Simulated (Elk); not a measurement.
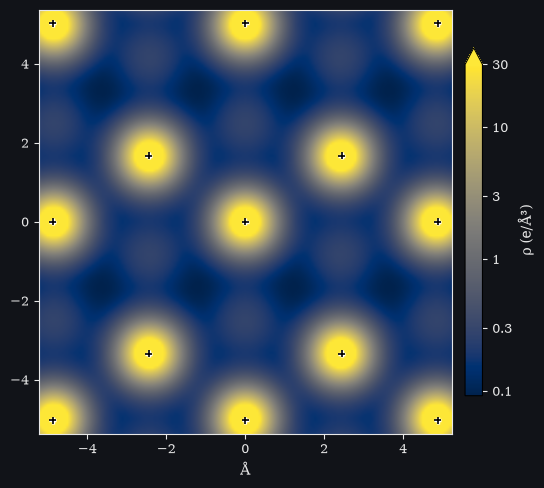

The electron density on a plane through atoms (crosses mark nuclei in the plane).

These are results of Elk 11.2.3 (patched build), DFT, PBE, all-electron APW+lo, Dirac cores, scalar-relativistic bands, not measurements.

Candidates:
A. Si, a = 4.74 Å, b = 4.74 Å, c = 2.66 Å, α = 90.00°, β = 90.00°, γ = 90.00°. Space group I4₁/amd; a cell that goes back to a database of computed crystals (as listed there, or changed since), not necessarily the ambient phase.
B. Au, a = 2.90 Å, b = 2.90 Å, c = 4.88 Å, α = 90.00°, β = 90.00°, γ = 120.00°. Space group P6₃/mmc.
C. Sb, a = 3.74 Å, b = 3.74 Å, c = 3.74 Å, α = 90.00°, β = 90.00°, γ = 90.00°. Space group Im-3m; a cell that goes back to a database of computed crystals (as listed there, or changed since), not necessarily the ambient phase.

Question: Which candidate gave the map?

Answer: Candidate B: Au on the (110) plane of the conventional cell, which holds Au. Au–Au (2.96 Å): ρ at the midpoint is about 0.25 e/Å³.

Run times: 3 timed runs behind this needed 38 s to 2.4 min of wall time each, on one thread of Arm Neoverse N1. Launch command: `OMP_NUM_THREADS=1 elk`. The hosts were shared with other jobs, which can slow a run.
